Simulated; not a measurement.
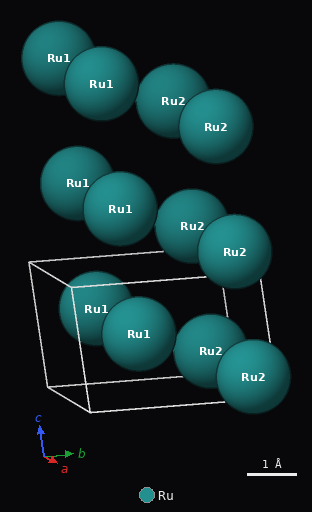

Crystalline Ru (set up in P2_1/m), before the relaxation. A spheres-only model of the cell of the calculation, reduced to other axes, repeated 2 × 1 × 3 with one cell outlined, seen slightly off an axis. Lengths and directions refer to the drawn axes.

Case: film's bulk on the substrate's plane, third vector and atoms relaxed.

All numbers below come from an electronic-structure code, DFT r2SCAN, scalar-relativistic, plane waves, PAW.

Input
```yaml
crystal:
  lattice:
    - [4.1632551923, 0.0, 0.0]
    - [0.0, 6.7653867251, 0.0]
    - [0.0, -2.4162095447, 0.9278854767]
  atoms:
    - { symbol: Ru, position: [0.25, 0.3333333333, 0.3333333333] }
    - { symbol: Ru, position: [0.75, 0.6666666667, 0.6666666667] }
basis:
  ecutwfc: 500
kpoints:
  mp_grid: { grid: [8, 5, 36] }
hamiltonian:
  xc: r2scan
scf:
  occupations: { method: gaussian, width: 0.1 }
output:
  forces: true
  stress: true
  eigenvalues: true
relax:
  adjacent_minimum: "off"
  f_tol: 0.01
  max_steps: 50
  cell: { fix: [a, b, gamma], stress_tol: 0.1 }
```

Command:
```bash
dft run input.yaml --threads 8 --pin off --max-ram 20480MiB --backend cpu --events-out ev --progress --plain --runs-dir out
```

> Where does the relaxation end?

The energy falls by 10.7 meV per atom in 3 accepted moves (4 points after the start). The largest force component goes from 0.35 to 0.004 eV/Å. The pressure goes from 14.83 to 20.29 GPa. At 1 point the geometry stayed and the basis and grid were re-selected for the new cell (energy shift of 0.1 meV per atom at most each time). The largest moves relative to the cell, 0.020 Å, are those of Ru1 and Ru2. Ru1 goes along [−1 0 3]. The volume changes by −1.6 %, with a unchanged at 2.588 Å, b unchanged at 4.163 Å, c 2.680 → 2.651 Å (−1.1 %), β 115.2° → 115.8°. Some distances before and after: Ru1–Ru1 2.825 → 2.783 Å, Ru1–Ru2 2.638 → 2.605 Å, Ru1–Ru1 (another image) 2.680 → 2.651 Å, Ru1–Ru2 (another image) 2.555 → 2.576 Å. The space group, which depends on the tolerance, stays P2_1/m (No. 11). Cost: 21 s on 8 threads of Arm Neoverse V2 (shared host), peak memory 0.63 GiB.

After the run, drawn alike:

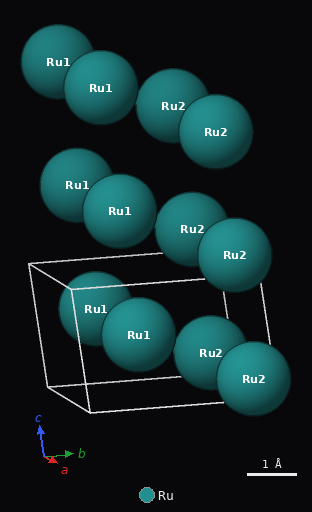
